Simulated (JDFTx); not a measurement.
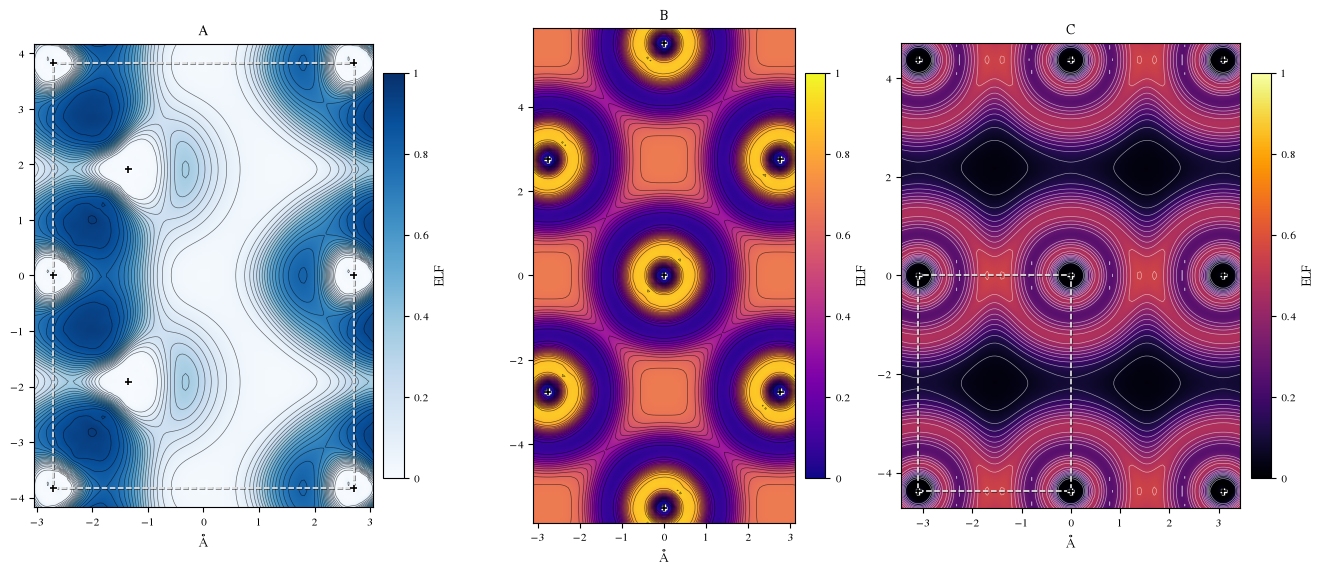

The electron localisation function of 3 systems, each on a plane through atoms (crosses mark nuclei in the plane).

All numbers below come from Kohn-Sham DFT of a periodic cell, PBE, PseudoDojo-SR-PBE-0.5-standard (JDFTx 1.7.0 (patched build)).

System 1: Ca, the (100) plane of the conventional cell. Space group Fm-3m.

```yaml
crystal:
  lattice:
    - [5.51287, 0.00000, 0.00000]
    - [0.00000, 5.51287, 0.00000]
    - [0.00000, 0.00000, 5.51287]
  atoms:
    - { symbol: Ca, position: [0.00000, 0.00000, 0.00000] }
    - { symbol: Ca, position: [0.50000, 0.50000, 0.00000] }
    - { symbol: Ca, position: [0.50000, 0.00000, 0.50000] }
    - { symbol: Ca, position: [0.00000, 0.50000, 0.50000] }
```

System 2: Sb, the (011) plane of the conventional cell. Space group Pm-3m.

System 3: AlP, the (110) plane of the conventional cell. Space group F-43m; computed pressure about 5 GPa in this cell.

```cif
data_structure
_symmetry_space_group_name_H-M 'P 1'
_symmetry_Int_Tables_number 1
_cell_length_a 5.4144
_cell_length_b 5.4144
_cell_length_c 5.4144
_cell_angle_alpha 90.000
_cell_angle_beta 90.000
_cell_angle_gamma 90.000
_cell_volume 158.73
loop_
_atom_site_label
_atom_site_type_symbol
_atom_site_fract_x
_atom_site_fract_y
_atom_site_fract_z
_atom_site_occupancy
P1 P 0.75000 0.75000 0.25000 1
P2 P 0.25000 0.75000 0.75000 1
P3 P 0.25000 0.25000 0.25000 1
P4 P 0.75000 0.25000 0.75000 1
Al1 Al 0.50000 0.50000 0.00000 1
Al2 Al 0.00000 0.50000 0.50000 1
Al3 Al 0.00000 0.00000 0.00000 1
Al4 Al 0.50000 0.00000 0.50000 1
```

Match each panel to its system.

Panel A is system 3, AlP: the plane holds P and Al. Al–P (2.34 Å): the ELF peaks at about 0.95 between the atoms: localised, covalent bonding. Panel B is system 1, Ca: the plane holds Ca. Ca–Ca (3.90 Å): the ELF is about 0.35 at the midpoint (no shared electron pair shows on this line). Panel C is system 2, Sb: the plane holds Sb. Sb–Sb (3.10 Å): the ELF is about 0.55 at the midpoint.

Time and hardware: 3 timed runs behind this (PBE equation of state) took 18 to 43 s of wall time each, on one thread of Arm Neoverse V1 or Intel Xeon Platinum 8488C (Sapphire Rapids). Launch command of the longest: `jdftx -c 1 -i Sb.in -o Sb.out`. The hosts were shared, so the times are rough.
